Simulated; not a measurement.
Ti

```xyz
2
Lattice="1.9488 -1.9488 0.0000 1.9488 1.9488 0.0000 0.0000 0.0000 4.2224" Properties=species:S:1:pos:R:3 pbc="T T T"
Ti    0.0000    0.0000    0.0000
Ti    1.9488    0.0000    2.1112
```

Space group I4/mmm; changed on purpose from its base cell (strain -0.040 along x and y, +0.040 along z, atoms carried along); computed pressure about 10 GPa in this cell; computed without spin polarisation.

These are results of DFT r2SCAN, scalar-relativistic, plane waves, PAW, not measurements.

**What can the converged valence pseudo-density and electron localisation function tell about the bonding?**

Ti–Ti (2.76 Å): ρ at the midpoint is about 0.21 e/Å³; the ELF is about 0.15 at the midpoint; no localised pair shows between them.
Ti–Ti (2.87 Å): ρ at the midpoint is about 0.21 e/Å³; the ELF is about 0.25 at the midpoint; no localised pair shows between them.

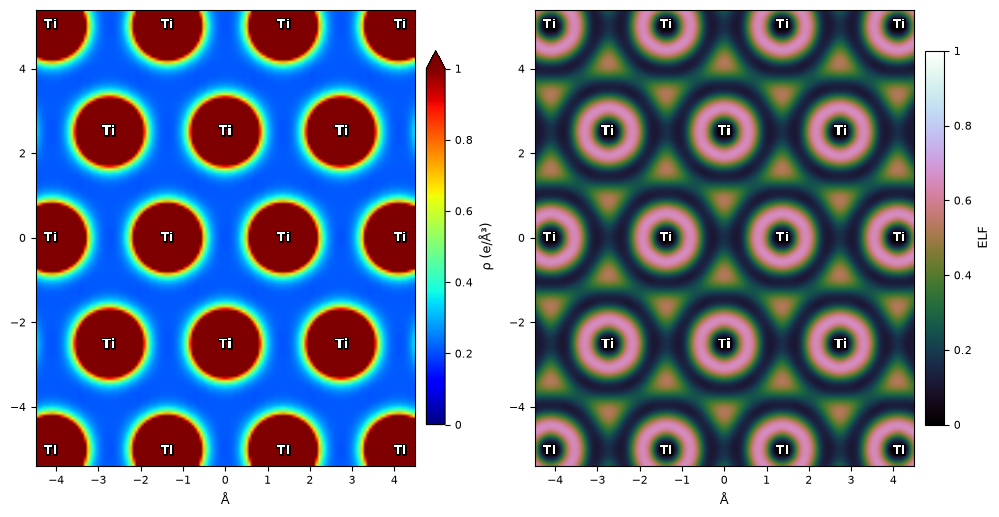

Computed valence pseudo-density and electron localisation function on the (011̄) plane of the conventional cell, in this order. 

The density is the valence pseudo-density of a PAW calculation; it isn't the true density close to the nuclei.

Cost: the r2SCAN single point behind this took 33 s of wall time on one thread of Intel Xeon at 2.5 GHz (Skylake/Cascade Lake), with a peak memory of 0.49 GiB. The command was `dft run input.yaml --threads 1 --pin off --max-ram 2560MiB --backend cpu --events-out ev --progress --plain --runs-dir out`. The host was shared, and the program was a development build.
